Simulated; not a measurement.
## Single-point calculation, with input and output: Zr18HS36 (part 1 of 3)

Zr18HS36 (defect cell, 55 atoms in the cell), computed with DFT PBE, scalar-relativistic, plane waves, PAW, spin-polarised.

The structure derives from a Materials Project entry.

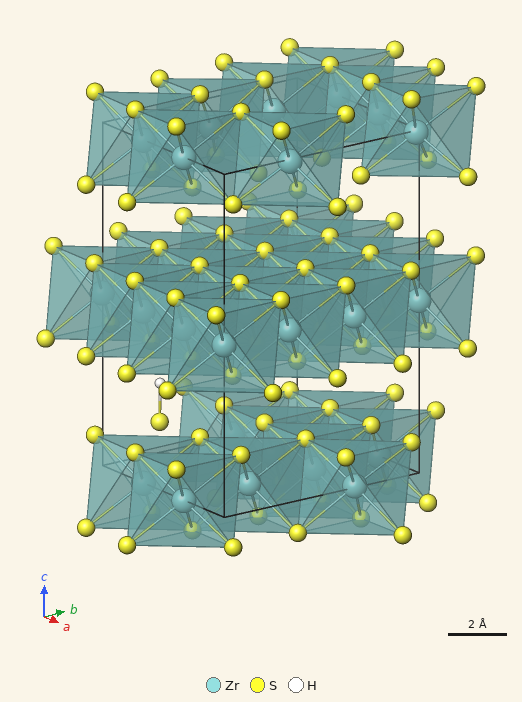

*The structure (polyhedral view of the cell of the calculation, seen slightly off an axis; polyhedra are completed across the faces of the cell). An atom can appear more than once, as a periodic image.*

## Results in brief

- outcome: converged
- electrons treated: 433
- free energy: −107882.6991 eV
- Fermi energy: 7.515 eV
- gap on the k-point mesh: none (metallic)
- net moment of the cell: 0.00 μB
- integrated absolute moment: 0.00 μB
- largest force (length of the vector): 0.018 eV/Å
- hardware: 8 threads of Arm Neoverse N1, 98 GiB of memory available, shared host
- wall time: 6.9 min (CPU time 51 min)
- peak memory: 12 GiB

## Remarks

The program warns: starting moments were lost or changed. The k-point mesh may be coarse for a cell of this size, so the results may not be converged.

## The input
```yaml
crystal:
  lattice:
    - [11.074148, 0.0, 0.0]
    - [-5.537074, 9.590493, 0.0]
    - [0.0, 0.0, 12.082154]
  atoms:
    - { symbol: Zr, position: [-0.0069795883, -0.0115988884, -0.0063341663] }
    - { symbol: Zr, position: [-0.0008555055, -0.0008870624, 0.5028578604] }
    - { symbol: Zr, position: [-0.006793475, 0.3410941097, -0.0070084638] }
    - { symbol: Zr, position: [-0.0009591508, 0.3333553343, 0.5031419411] }
    - { symbol: Zr, position: [0.000576408, 0.668470216, 0.0052258448] }
    - { symbol: Zr, position: [-0.00083893, 0.666296498, 0.5009664503] }
    - { symbol: Zr, position: [0.3332406932, 0.0010366526, -0.001490916] }
    - { symbol: Zr, position: [0.3329433052, -0.0005951835, 0.5004748989] }
    - { symbol: Zr, position: [0.3456579351, 0.3411598531, -0.0068552309] }
    - { symbol: Zr, position: [0.3332055246, 0.3331779331, 0.5029106087] }
    - { symbol: Zr, position: [0.3333437381, 0.668992408, -0.0016152656] }
    - { symbol: Zr, position: [0.3329046796, 0.6667038366, 0.5001423154] }
    - { symbol: Zr, position: [0.6653557144, 0.0009671658, -0.0014587103] }
    - { symbol: Zr, position: [0.6658306809, -0.000443865, 0.500235725] }
    - { symbol: Zr, position: [0.6657117834, 0.333682982, 0.0051859248] }
    - { symbol: Zr, position: [0.6660211151, 0.3331374936, 0.5009394309] }
    - { symbol: Zr, position: [0.6656036637, 0.6685032609, 0.0052017332] }
    - { symbol: Zr, position: [0.6660951202, 0.6662168847, 0.5011203365] }
    - { symbol: S, position: [0.2211650426, 0.1111496513, 0.3819310784] }
    - { symbol: S, position: [0.2202220259, 0.1136838564, 0.8815018331] }
    - { symbol: S, position: [0.2210097383, 0.4430911586, 0.3818539037], spin: 0.2 }
    - { symbol: S, position: [0.2206051056, 0.4433091991, 0.8811843114] }
    - { symbol: S, position: [0.2212480206, 0.7773224119, 0.3810745029] }
    - { symbol: S, position: [0.2200881071, 0.7784017055, 0.880700107] }
    - { symbol: S, position: [0.5550038, 0.1110633918, 0.3811017219] }
    - { symbol: S, position: [0.5558864788, 0.1141094608, 0.8807439682] }
    - { symbol: S, position: [0.5543771851, 0.4438413274, 0.3820766952] }
    - { symbol: S, position: [0.561559138, 0.4490472292, 0.8793276043] }
    - { symbol: S, position: [0.5551023956, 0.7772262593, 0.3810656849] }
    - { symbol: S, position: [0.5559959603, 0.7783778509, 0.8806787544] }
    - { symbol: S, position: [0.889085364, 0.1112241092, 0.3818933808], spin: 0.2 }
    - { symbol: S, position: [0.8910813691, 0.1135449825, 0.8814587299] }
    - { symbol: S, position: [0.8885110243, 0.4437949799, 0.3821278194] }
    - { symbol: S, position: [0.8852573934, 0.4490212796, 0.8792408629] }
    - { symbol: S, position: [0.8884693464, 0.7779244672, 0.3820610792] }
    - { symbol: S, position: [0.8852671635, 0.7728001707, 0.87952253] }
    - { symbol: S, position: [0.1108318824, 0.2238395747, 0.1150769638], spin: 0.2 }
    - { symbol: S, position: [0.1104702157, 0.2218435978, 0.6214953736] }
    - { symbol: S, position: [0.1105651052, 0.5548413373, 0.1197783158] }
    - { symbol: S, position: [0.1112721743, 0.5559256813, 0.6206692757] }
    - { symbol: S, position: [0.1105121917, 0.8919094899, 0.1200329612] }
    - { symbol: S, position: [0.1111348951, 0.888580155, 0.6207031196] }
    - { symbol: S, position: [0.4421723148, 0.2238279888, 0.1198578515] }
    - { symbol: S, position: [0.4437407547, 0.2211785485, 0.620723833] }
    - { symbol: S, position: [0.4420490544, 0.5549252867, 0.119832263] }
    - { symbol: S, position: [0.4436501852, 0.5559179221, 0.6206223395] }
    - { symbol: S, position: [0.4439295956, 0.8902674482, 0.1188294412] }
    - { symbol: S, position: [0.443775331, 0.8884269711, 0.6197000914] }
    - { symbol: S, position: [0.7794188259, 0.2238085124, 0.1197933972] }
    - { symbol: S, position: [0.7763779007, 0.2210645374, 0.6207221665] }
    - { symbol: S, position: [0.7773100757, 0.5568554173, 0.1232738642] }
    - { symbol: S, position: [0.7771416079, 0.5551812795, 0.6206042349] }
    - { symbol: S, position: [0.7790754074, 0.8919178138, 0.1200239127] }
    - { symbol: S, position: [0.7764043778, 0.8886379351, 0.6206566496] }
    - { symbol: H, position: [0.111716107, 0.2255511346, 0.2276136167], spin: 0.2 }
magnetization:
  spin_polarized: true
basis:
  ecutwfc: 420
  fft_grid_basis: typed
kpoints:
  mp_grid: { grid: [3, 3, 1] }
hamiltonian:
  xc: pbe
  pseudopotentials: { kind: paw }
scf:
  occupations: { method: gaussian, width: 0.05 }
output:
  forces: true
  stress: false
  eigenvalues: true
  bader: true
  write_density: true
  volumetric_format: npy
  populations: true
```

Run as:
```bash
dft run input.yaml --threads 8 --pin off --max-ram 16384MiB --backend cpu --events-out ev --progress --plain --runs-dir out
```

## Output
```
Engine: dft, aarch64-unknown-linux-gnu
Pseudopotentials: kind: paw
Pseudopotential: Zr, paw, valence charge 12, recommended cutoff 420 eV (normal), Zr.paw
Pseudopotential: S, paw, valence charge 6, recommended cutoff 420 eV (normal), S.paw
Pseudopotential: H, paw, valence charge 1, recommended cutoff 420 eV (normal), H.paw
Functional definition: PBE
  parameter kappa = 0.804
  parameter beta = 0.06672455060314922
  exchange = pbe_x(kappa = kappa, mu = beta*pi^2/3)
  correlation = pbe_c(beta = beta)
Crystal: 55 atoms, lattice volume = 1283.204 Å³
Basis set: ecut = 420 eV, 25067 PW (Γ), exchange–correlation on 150×150×162 points (8 copies of the dense FFT grid, shifted against one another)
Bands: 272, of which v1, the nominal top of the filled ones, is band 217 counted from 1 (216 counted from 0)
Symmetry: 1 space group operations
Space group: P1 (ITA 1), of the structure as read, at distance tolerance 1.1e-4 Å
Magnetic group: BNS 1.1 (UNI 1), of the structure as read, at distance tolerance 1.1e-4 Å
k-points: 5 of 9 (time reversal used)
Non-local potential: Zr, projectors of the file, l = 0: 3, l = 1: 2, l = 2: 2, l = 3: 2
Non-local potential: S, projectors of the file, l = 0: 2, l = 1: 2, l = 2: 2
Non-local potential: H, projectors of the file, l = 0: 2, l = 1: 1
PAW form: soft (Blöchl's): semilocal exchange-correlation on the pseudo side does not see the compensation charge
PAW one-centre angular grid: Zr, 590 points (default); XC on 64 Gauss nodes
PAW one-centre angular grid: S, 110 points (default); XC on 64 Gauss nodes
PAW one-centre angular grid: H, 110 points (default); XC on 64 Gauss nodes
Starting moments: Σ|m| = 0.8 μB on 4 of 55 sites
Initial wavefunctions: pseudopotential atomic-orbital guess
Functional: x = pbe(κ = 0.804, μ = 0.2195149727645171), c = pbe(β = 0.06672455060314922)
SCF iter   1: F=—  HF=-107901.347313 eV  |F-HF|=—  |Δ(HF+E_count)|=         —  Δρ=2.33e-2 (↑2.33e-2 ↓2.30e-2)  dr2=9.44e1  dr2_m=3.49e-2  M=0.028 μB ∫|m|=0.139 μB  β_m=0.30  ethr=3.10e-3  ⟨swp⟩=5.8  Hψ=10611  notcnv=0  defer=12
Mixer restart at iter 1: flushing history
preconditioner: auto → Kerker (q_TF=auto, 2.276 Å⁻¹)  [metal: Δε(μ)=0.021 eV  Ē_g=6.774 eV  σ=0.050 eV  W_gap=0.23  n_scr=242 (ndim 8)  ℏωp=17.6 eV  f_vac=0.004  D(μ)=20.44/eV (n_scr^D=108)]
spin=Collinear: Kerker preconditioning applied to the charge; magnetization (m = ρ↑ − ρ↓) channel mixes plain (no charge-response kernel on spin).
SCF iter   2: F=—  HF=-107892.238583 eV  |F-HF|=—  |Δ(HF+E_count)|=    9.11e0  Δρ=1.62e-2 (↑1.62e-2 ↓1.61e-2)  dr2=4.85e1  dr2_m=1.92e-2  M=0.020 μB ∫|m|=0.104 μB  β_m=0.62  ethr=3.10e-3  ⟨swp⟩=2.8  Hψ=4321  notcnv=0  defer=396
SCF iter   3: F=—  HF=-107883.359526 eV  |F-HF|=—  |Δ(HF+E_count)|=    8.88e0  Δρ=4.48e-3 (↑4.43e-3 ↓4.48e-3)  dr2=4.75e0  dr2_m=3.85e-4  M=0.004 μB ∫|m|=0.074 μB  β_m=0.72  ethr=3.10e-3  ⟨swp⟩=2.8  Hψ=4043  notcnv=0  defer=396
SCF iter   4: F=—  HF=-107882.584902 eV  |F-HF|=—  |Δ(HF+E_count)|=   7.75e-1  Δρ=2.22e-3 (↑2.22e-3 ↓2.18e-3)  dr2=6.89e-1  dr2_m=1.11e-4  M=-0.003 μB ∫|m|=0.028 μB  β_m=0.86  ethr=1.10e-3  ⟨swp⟩=2.0  Hψ=4248  notcnv=0  defer=420
SCF iter   5: F=—  HF=-107882.643170 eV  |F-HF|=—  |Δ(HF+E_count)|=   5.83e-2  Δρ=7.63e-4 (↑7.63e-4 ↓7.59e-4)  dr2=7.00e-2  dr2_m=8.44e-6  M=-0.001 μB ∫|m|=0.006 μB  β_m=0.93  ethr=1.59e-4  ⟨swp⟩=2.0  Hψ=3928  notcnv=0  defer=432
preconditioner: auto → Resta (q_TF=auto, 2.276 Å⁻¹)  ε∞=6.9  [insulator: Δε(μ)=0.066 eV  Ē_g=7.269 eV  σ=0.050 eV  W_gap=0.62  n_scr=242 (ndim 8)  ℏωp=17.6 eV  f_vac=0.013  D(μ)=13.52/eV (n_scr^D=58)  ε∞_Penn≈6.9]
spin=Collinear: Resta preconditioning applied to the charge; magnetization (m = ρ↑ − ρ↓) channel mixes plain (no charge-response kernel on spin).
SCF iter   6: F=—  HF=-107882.693933 eV  |F-HF|=—  |Δ(HF+E_count)|=   5.08e-2  Δρ=3.28e-4 (↑3.27e-4 ↓3.28e-4)  dr2=1.83e-2  dr2_m=5.23e-7  M=-0.000 μB ∫|m|=0.002 μB  β_m=0.88  ethr=1.62e-5  ⟨swp⟩=2.0  Hψ=4372  notcnv=0  defer=432
SCF iter   7: F=—  HF=-107882.697456 eV  |F-HF|=—  |Δ(HF+E_count)|=   3.52e-3  Δρ=1.43e-4 (↑1.43e-4 ↓1.43e-4)  dr2=3.66e-3  dr2_m=1.03e-7  M=-0.000 μB ∫|m|=0.001 μB  β_m=0.87  ethr=4.23e-6  ⟨swp⟩=2.0  Hψ=3987  notcnv=0  defer=432
SCF iter   8: F=—  HF=-107882.698808 eV  |F-HF|=—  |Δ(HF+E_count)|=   1.35e-3  Δρ=5.29e-5 (↑5.24e-5 ↓5.29e-5)  dr2=3.60e-4  dr2_m=2.10e-8  M=-0.000 μB ∫|m|=0.001 μB  β_m=0.91  ethr=8.45e-7  ⟨swp⟩=2.0  Hψ=3802  notcnv=0  defer=432
SCF iter   9: F=—  HF=-107882.699056 eV  |F-HF|=—  |Δ(HF+E_count)|=   2.48e-4  Δρ=2.44e-5 (↑2.44e-5 ↓2.44e-5)  dr2=9.01e-5  dr2_m=1.71e-8  M=0.000 μB ∫|m|=0.000 μB  β_m=0.90  ethr=8.32e-8  ⟨swp⟩=2.0  Hψ=3830  notcnv=0  defer=432
SCF iter  10: F=—  HF=-107882.699090 eV  |F-HF|=—  |Δ(HF+E_count)|=   3.41e-5  Δρ=9.42e-6 (↑9.38e-6 ↓9.42e-6)  dr2=9.43e-6  dr2_m=5.10e-10  M=0.000 μB ∫|m|=0.000 μB  β_m=0.91  ethr=2.08e-8  ⟨swp⟩=2.0  Hψ=4158  notcnv=0  defer=432
SCF iter  11: F=—  HF=-107882.699099 eV  |F-HF|=—  |Δ(HF+E_count)|=   8.68e-6  Δρ=3.76e-6 (↑3.76e-6 ↓3.72e-6)  dr2=1.77e-6  dr2_m=8.36e-11  M=0.000 μB ∫|m|=0.000 μB  β_m=0.90  ethr=2.18e-9  ⟨swp⟩=2.0  Hψ=4166  notcnv=0  defer=432
SCF iter  12: F=—  HF=-107882.699100 eV  |F-HF|=—  |Δ(HF+E_count)|=   8.49e-7  Δρ=1.49e-6 (↑1.49e-6 ↓1.48e-6)  dr2=3.35e-7  dr2_m=1.07e-11  M=0.000 μB ∫|m|=0.000 μB  β_m=0.89  ethr=4.08e-10  ⟨swp⟩=2.0  Hψ=3842  notcnv=0  defer=432
SCF iter  13: F=-107882.699100 eV  HF=-107882.699100 eV  |F-HF|=4.90e-9  |Δ(HF+E_count)|=   1.50e-7  Δρ=6.21e-7 (↑6.19e-7 ↓6.21e-7)  dr2=4.48e-8  dr2_m=1.34e-12  M=0.000 μB ∫|m|=0.000 μB  ethr=2.31e-11  ⟨swp⟩=11.3  Hψ=14436  notcnv=0
SCF 1 converged in 13 iterations: F = -107882.699100 eV  dr2 = 4.48e-8
  greatest PAW one-centre occupation: 0.995 electrons in one spin orbital (limit 2), on the Zr atom at site 0 (counted from 0), in its partial waves of l = 0
```

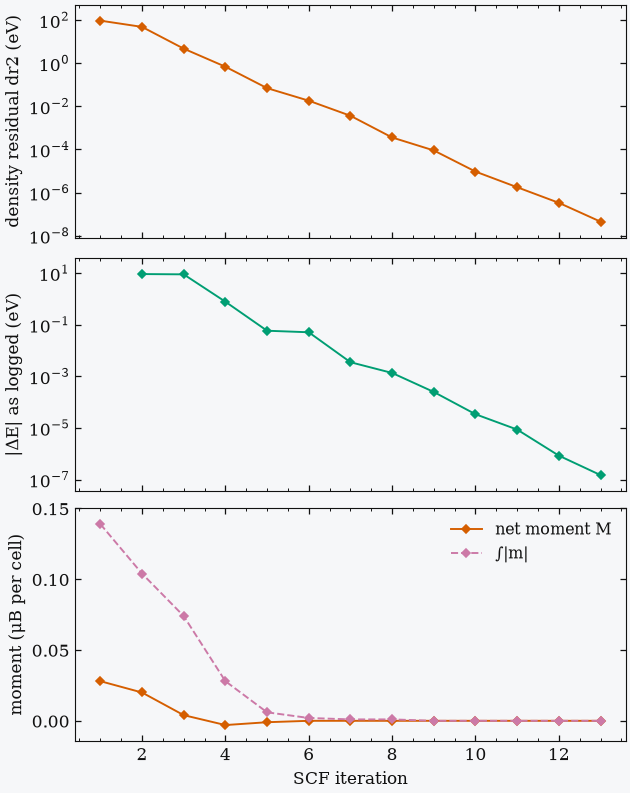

*Convergence of the self-consistent field: density residual dr2, size of the energy change and magnetic moment against the SCF iteration.*

The residual falls at every step. The net moment stays at 0.0 μB per cell, and ∫|m| falls to zero.

```
WARN: the starting moments were not kept: the SCF closed with an absolute magnetisation of 5.9e-6 μB, where they sum to 0.8 μB in size (4 sites). That is at most 0.1 of that sum. Measured as dr2_m measures the in/out step, that magnetisation stands 3.9e-13 eV from none, at or under the dr2_threshold of 1.0e-7 eV: it is no larger than a step whose dr2_m would equal this threshold. The system may hold no moment; this SCF shows only that its start led to no more than that. To try another start: raise the starting moments (crystal.atoms[].spin, magnetization.per_species, magnetization.initial_magnetization, or on a non-collinear deck that types none of these the spinor_matrix: blocks that start its atoms; where the total moment is fixed, keep their sum and leave initial_magnetization as it is; typed ones take the place of any that the run laid by itself, positive ones on a crystal's lanthanoids without a Hubbard term where scf.initial_density.shell_occupations: [] is typed) or, if the notice of its spin-set hold's release reads "site moments contracting" or "site moments show no strong build", lengthen the hold (scf.mixing.spin_hold: { on: { confirm: 4 } }). Each may lead to a state that holds a moment. A second SCF, from the converged charge density, with the starting moments and any scf.initial_density.shell_occupations laid on it anew, would have followed, and was not run: the deck does not ask for one (magnetization.retry_lost_moments is false, the default). To let it run, set magnetization.retry_lost_moments: true and run the deck again, where that key's refused combinations let it; where memory then withholds it, that run's warning says so.
SCF converged after 13 iterations
Magnetization: 0.0000 μB (216.5000 up, 216.5000 down)
Absolute magnetization: 0.0000 μB (∫|ρ↑−ρ↓|, with the PAW one-centre terms)
Spin contamination: 0.0000 ħ² per cell (⟨S²⟩ above its minimum at these occupations)
Per-site moments (μB) at R_I (Å): [(1.779969132951216e-7, 1.0252406728102779), (2.3446040565319285e-8, 1.0582658934133002), (1.7776851058593028e-7, 1.0250635888127837), (-7.383668695346119e-9, 1.0575462388762784), (1.366732576213964e-7, 1.0529094730782749), (5.860637318693616e-8, 1.0605364980832122), (1.2448484205117728e-7, 1.0584728040352573), (5.2052690206161966e-8, 1.059755267185925), (1.7668618673167753e-7, 1.0253290027677606), (2.682607277116421e-8, 1.0582149626679291), (1.2045307887100553e-7, 1.0583197273644296), (2.1590703678090706e-8, 1.0604016122011586), (1.218034404332163e-7, 1.0584521213694746), (2.1082110757305482e-8, 1.0612199867487757), (1.3299545969172552e-7, 1.0529418446029697), (5.428916063488158e-8, 1.0605099025026674), (1.3776187711667658e-7, 1.052910530789217), (5.781536591091252e-8, 1.0611055260110753), (-5.333672826325916e-9, 1.0634837285166565), (-4.81650422224137e-8, 1.0593853866592262), (3.683621295126226e-8, 1.0630720204806134), (-5.07808559128574e-8, 1.0592419914015092), (-2.1362345070613693e-8, 1.060843797665609), (-2.2602367106856397e-8, 1.0583197273644296), (-1.9645777068792318e-8, 1.0609936060806289), (-1.829940079248537e-8, 1.0584521213694746), (-2.693242624040772e-8, 1.0605099025026674), (-8.293730181372349e-9, 1.0253290027677606), (-9.264079205642108e-9, 1.060614821505548), (-1.9955270755877964e-8, 1.0583375392204029), (3.7525354458535635e-8, 1.0620429999975638), (-5.5653921693423385e-8, 1.0593318907189528), (-1.5193384938914412e-8, 1.0608353484522952), (-6.003278798896271e-9, 1.0250635888127837), (-2.682065945501785e-8, 1.0605364980832122), (-7.054219570356196e-9, 1.0252406728102779), (-5.905262148385308e-8, 0.5609110181940825), (6.829571599678222e-9, 1.0610074254636213), (-2.697176226060342e-8, 1.0529094730782749), (-8.46528753942789e-9, 1.0575462388762784), (-2.5735839858836763e-8, 1.0530046482904583), (-2.8442918211724077e-8, 1.0582658934133002), (-2.5910827940379658e-8, 1.0529763867460462), (-2.9153870208501828e-8, 1.0582149626679291), (-2.802661517095099e-8, 1.052910530789217), (-1.5807804491592007e-8, 1.058613707580192), (-2.340912331373542e-8, 1.0614293756558089), (-1.583858907832371e-8, 1.059755267185925), (-2.9256746532845733e-8, 1.0529418446029697), (-7.563013724752495e-9, 1.057997526954003), (-1.854298999494621e-8, 1.0610685844736212), (-4.324234111464394e-8, 1.0613699804464718), (-2.5942037579255472e-8, 1.0529626698783132), (-1.5575081886050324e-8, 1.0588541275575356), (1.7122535118641308e-7, 0.5609110181940825)]
Free energy (F): -107882.699100 eV
Harris-Foulkes:  -107882.699100 eV  (|F-HF|=4.90e-9)
Internal energy: -107882.682078 eV  (E = F + TS)
E sigma→0 (E₀):  -107882.690589 eV
Entropy (-TS):   -0.017022 eV (-0.309 meV/atom)
Fermi energy:    7.515157 eV
--- Per-component energies (eV) ---
  E_band       = -3204.758775
  E_kinetic    = 9841.073741
  E_local      = -24773.301850  (includes V_loc(G=0)·N_el)
  E_nonlocal   = 2424.676146
  E_hartree    = 8759.553452
  E_xc         = -6427.491794
  E_vxc        = -6610.028883  (∫ρ·V_xc dr)
  E_paw        = -74769.413831  (= ΣΔE_a)
  E_vpaw       = -1606.276420  (= ΣTr[D̂ρ^β])
  E_aug_tail   = -0.000641  (compensation charges beyond the density's cutoff)
  E_ewald      = -22937.777301
  E_smearing   = -0.017022  (= −TS)
  E_closure    = -0.000000  (closes the sum)
  Σ components = -107882.699100   (vs F -107882.699100, Δ=0.00e0)
```
